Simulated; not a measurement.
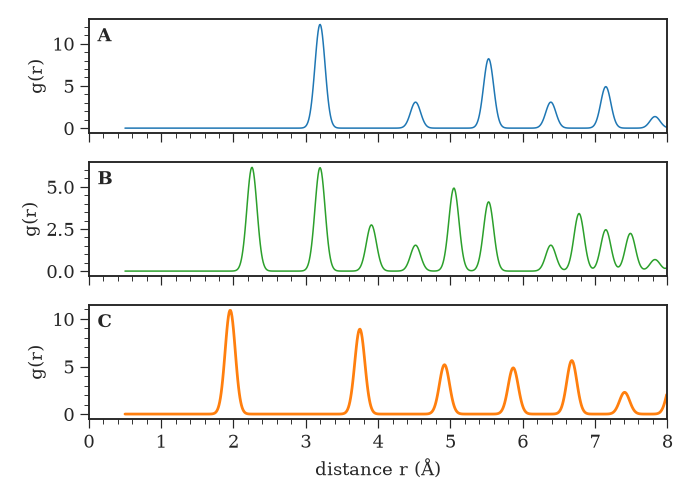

Element-resolved g(r), computed from the atomic positions of NbH₂, each distance broadened by a Gaussian of σ = 0.07 Å. It is based on the end point of a relaxation at a target pressure of 5 GPa with DFT PBE, scalar-relativistic, plane waves, PAW.

```yaml
crystal:
  lattice:
    - [4.51921, 0.00000, 0.00000]
    - [0.00000, 4.51921, 0.00000]
    - [0.00000, 0.00000, 4.51921]
  atoms:
    - { symbol: Nb, position: [0.00000, 0.00000, 0.00000] }
    - { symbol: H, position: [0.25000, 0.75000, 0.75000] }
    - { symbol: H, position: [0.25000, 0.25000, 0.75000] }
    - { symbol: Nb, position: [0.00000, 0.50000, 0.50000] }
    - { symbol: H, position: [0.25000, 0.25000, 0.25000] }
    - { symbol: H, position: [0.25000, 0.75000, 0.25000] }
    - { symbol: Nb, position: [0.50000, 0.00000, 0.50000] }
    - { symbol: H, position: [0.75000, 0.75000, 0.25000] }
    - { symbol: H, position: [0.75000, 0.25000, 0.25000] }
    - { symbol: Nb, position: [0.50000, 0.50000, 0.00000] }
    - { symbol: H, position: [0.75000, 0.25000, 0.75000] }
    - { symbol: H, position: [0.75000, 0.75000, 0.75000] }
```

**Which pair of elements belongs to which panel?**

panel A is Nb–Nb (first distance 3.20 Å); panel B is H–H (first distance 2.26 Å); panel C is Nb–H (first distance 1.96 Å).

**Give the first two coordination shells of each pair (distances closer than 0.12 Å counted as one shell; neighbours averaged over all atoms of the first element).**

```tsv
pair	first shell (Å)	neighbours in it	second shell (Å)	neighbours in the second
Nb–Nb	3.20	12 Nb per Nb	4.52	6
H–H	2.26	6 H per H	3.20	12
Nb–H	1.96	8 H per Nb	3.75	24
```

The run behind this (3 atoms in its input) needed 6.5 s of wall time on one thread (processor not recorded). The program was a development build.
